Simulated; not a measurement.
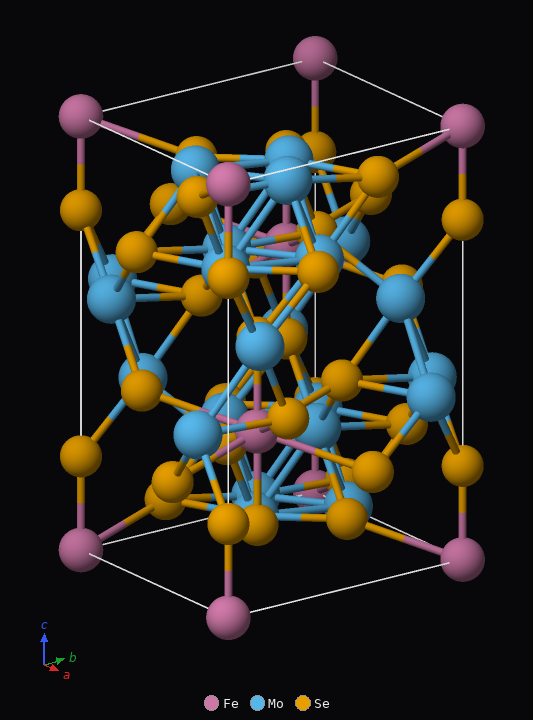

This ball-and-stick model is shown slightly off an axis. The conventional unit cell is drawn as a box.

The lattice constants are a = 9.727 Å, b = 9.727 Å, c = 11.158 Å, α = 90.00°, β = 90.00°, γ = 120.00°.

Treated as bonds: Fe–Se up to 3.28 Å, Mo–Mo up to 2.83 Å, Mo–Se up to 3.24 Å (cut-off distances).

The composition is FeMo6Se8.

> Lattice type?

Rhombohedral (trigonal R) lattice; the crystal system is trigonal.

> Describe the environment of the Mo atoms.

Five Se and four Mo (about 2.6 to 2.7 Å to Se, 2.7 to 2.8 Å to Mo). Some metal-metal contacts may not be counted.

> How is Fe coordinated?

Each Fe has eight Se in a distorted cubic arrangement at about 2.4 to 3.2 Å. Some metal-metal contacts may not be counted.

> Describe the connectivity.

The bonds build a three-dimensional framework.

Provenance: a structure listed in the Materials Project. Earlier steps of the study may have refined or changed the cell and positions. It was set up as input for a calculation with the program.

The r2SCAN single point behind this (15 atoms in its input) was stopped at its time limit after 8.2 min of wall time on 4 threads of Intel Xeon Platinum 8259CL (Skylake/Cascade Lake), with a peak memory of 6.3 GiB. The host was shared, and the program was a development build.
